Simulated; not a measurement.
LaCu5. A set of calculations on one system.

Space group P6/mmm; the calculation finds a residual pressure of about 4 GPa at this fixed cell. The cell comes from a database of computed structures, not from a measurement.

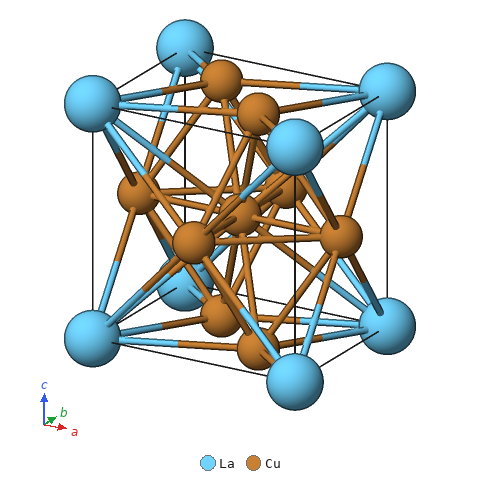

The conventional cell.

```
La Cu
1.0
     5.12846    0.00000    0.00000
    -2.56423    4.44138    0.00000
     0.00000    0.00000    4.07358
La Cu
1 5
Direct
  0.00000 0.00000 0.00000
  0.00000 0.50000 0.50000
  0.33333 0.66667 0.00000
  0.66667 0.33333 0.00000
  0.50000 0.00000 0.50000
  0.50000 0.50000 0.50000
```

Theory: DFT PBE, scalar-relativistic, plane waves, PAW.

Core electrons are frozen (PAW), so the maps are meaningful between the atoms, not at the nuclei.

Part 1: Bonding charge

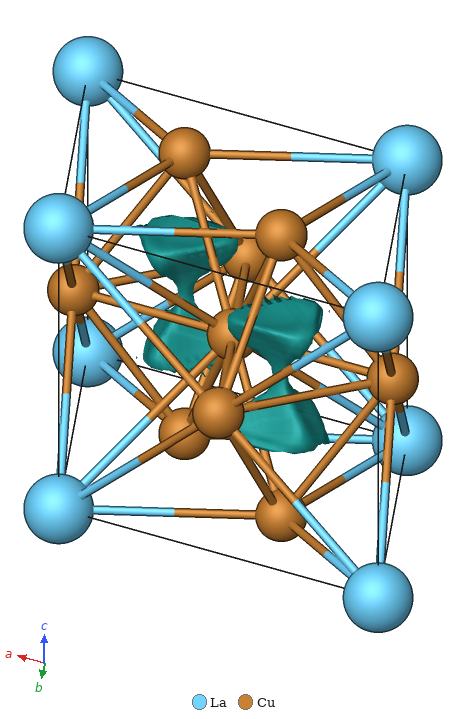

Density of the crystal less the sum of free-atom densities: teal surfaces at +0.05, none at −0.05 e/Å³, in the conventional cell seen at an oblique angle (the regions close to the nuclei are left out). Cores are masked to 1.0 Å (La) and 0.9 Å (Cu).

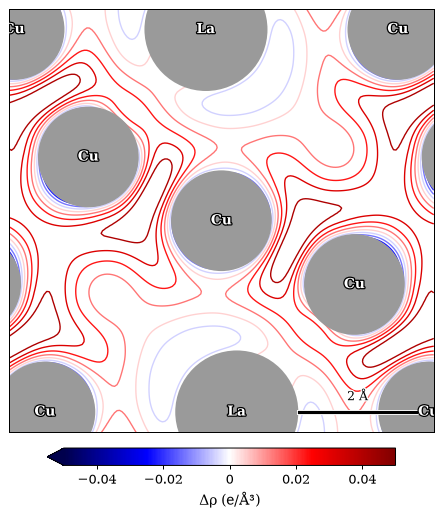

Also shown: a map on the (111) plane of the conventional cell, with grey discs over the atomic cores.

Read the map: where is density gained and where lost?

Answer. Cu–Cu (2.52 Å): Δρ is +0.05 e/Å³ at the midpoint. Cu–La (2.96 Å): Δρ is +0.016 e/Å³ at the midpoint. Over the whole cell, outside the masked cores, the largest gain, 0.06 e/Å³, lies 1.5 Å from a copper nucleus, and the largest loss lies at the edge of the masked core of Cu. In all about 0.25 e an atom is rearranged against the free atoms. Bader charges: La +1.38 and Cu −0.28 e. Among metals such charges hang on how the charge between the atoms is shared out.

Part 2: States by energy

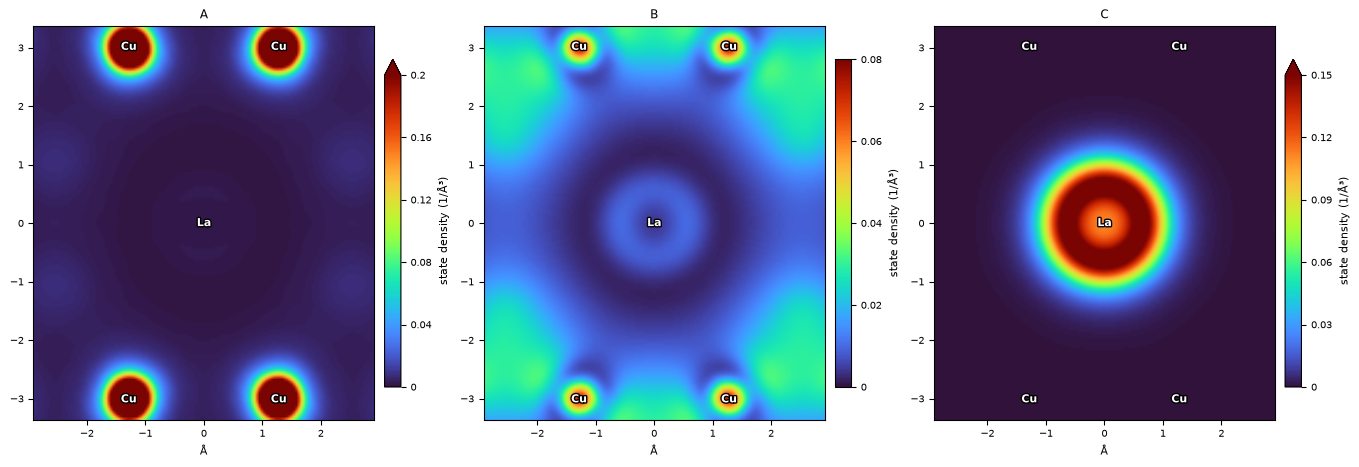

LaCu5: densities of the states in three energy windows, on the (101) plane of the conventional cell.

The windows, about the Fermi level, are −16.6 to −16.1 eV, −8.2 to −5.4 eV and −5.4 to −2.7 eV. Which panel shows which?

Answer. Panel A: −5.4 to −2.7 eV, the middle third of the occupied valence band, mainly Cu 3d (90 %).
Panel B: −8.2 to −5.4 eV, the lower third of the occupied valence band, mainly Cu 4s (65 %), Cu 3d (15 %) and La 5d (10 %).
Panel C: −16.6 to −16.1 eV, a separate group of bands (semicore or deep states), mainly La 5p (95 %).
The characters are Löwdin shares on a minimal set of atomic orbitals.

Part 3: Change of volume

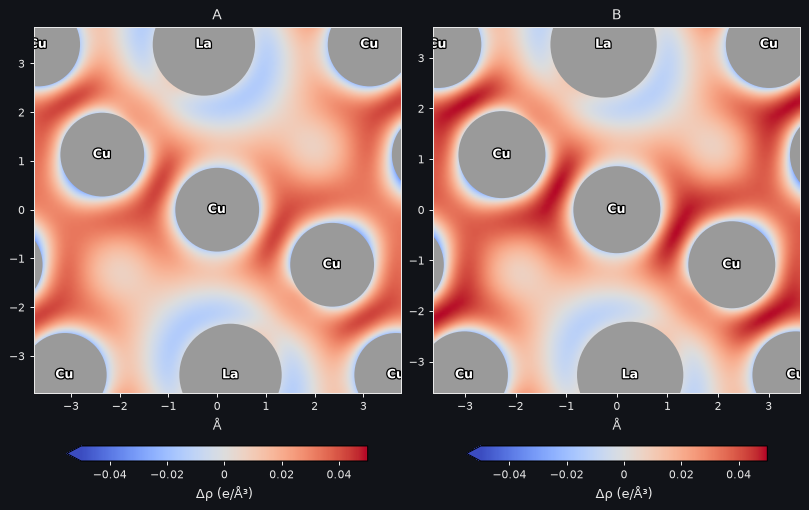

LaCu5: deformation density on the (111) plane of the conventional cell at two volumes, with the same fractional coordinates and one colour scale. Grey discs cover the cores.

How do the two volumes compare, and how does the bonding charge respond?

Answer. A is the larger cell: A has 112 % of the volume of B.
- From B to A, Cu–Cu goes from 2.52 to 2.61 Å, and Δρ at its midpoint from +0.05 to +0.04 e/Å³.
- From B to A, Cu–La goes from 2.96 to 3.07 Å, and Δρ at its midpoint from +0.016 to +0.012 e/Å³.
- The pressure is 3.8 GPa in B and −6.2 GPa in A.
- The rearranged charge is 0.25 e an atom in B and 0.24 e in A.

Part 4: Putting it together

The two pressures give a mean stiffness −ΔP/Δln V of about 88 GPa over this range, with the atoms held at their fractional positions.

Run times: 59 s (base cell), 30 s (state densities) and 53 s (scaled cell), on 2 threads of Arm Neoverse N1, on a shared host.
